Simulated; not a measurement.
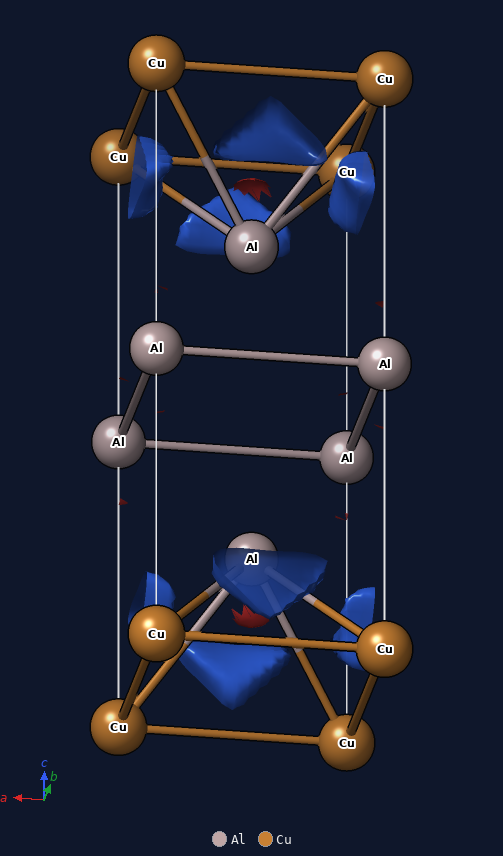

The picture shows: Al3Cu. Bonding charge density, ρ(crystal) − Σ ρ(neutral atoms): blue surfaces at +0.04 and red ones at −0.04 e/Å³, in the conventional cell seen at an oblique angle (the regions close to the nuclei are left out). Cores are masked to 0.8 Å (Al) and 0.9 Å (Cu).

Space group P4/mmm; the calculation finds a residual pressure of about 4 GPa at this fixed cell. The cell comes from a database of computed structures, not from a measurement.

Theory: DFT PBE, scalar-relativistic, plane waves, PAW.

In a PAW calculation such maps are meaningful between the atoms, not at the nuclei.

**Read the map: where is density gained and where lost?**

Al–Cu (2.60 Å): Δρ is +0.03 e/Å³ at the midpoint. Al–Al (2.78 Å): Δρ is +0.02 e/Å³ at the midpoint. Cu–Cu (2.78 Å): Δρ is +0.04 e/Å³ at the midpoint. Over the whole cell, outside the masked cores, the largest gain, 0.05 e/Å³, lies 1.6 Å from a copper nucleus and 1.7 Å from an aluminium one, and the largest loss, 0.03 e/Å³, lies 0.9 Å from an aluminium nucleus. In all about 0.18 e an atom is rearranged against the free atoms.

The run behind this (4 atoms in its input) took 13 s of wall time on 2 threads of Intel Xeon 6975P-C (Granite Rapids), with a peak memory of 0.5 GiB. Command: `dft run input.yaml --threads 2 --pin off --max-ram 4096MiB --backend cpu --events-out ev --progress --plain --runs-dir out`. The host was shared, and the program was a development build.
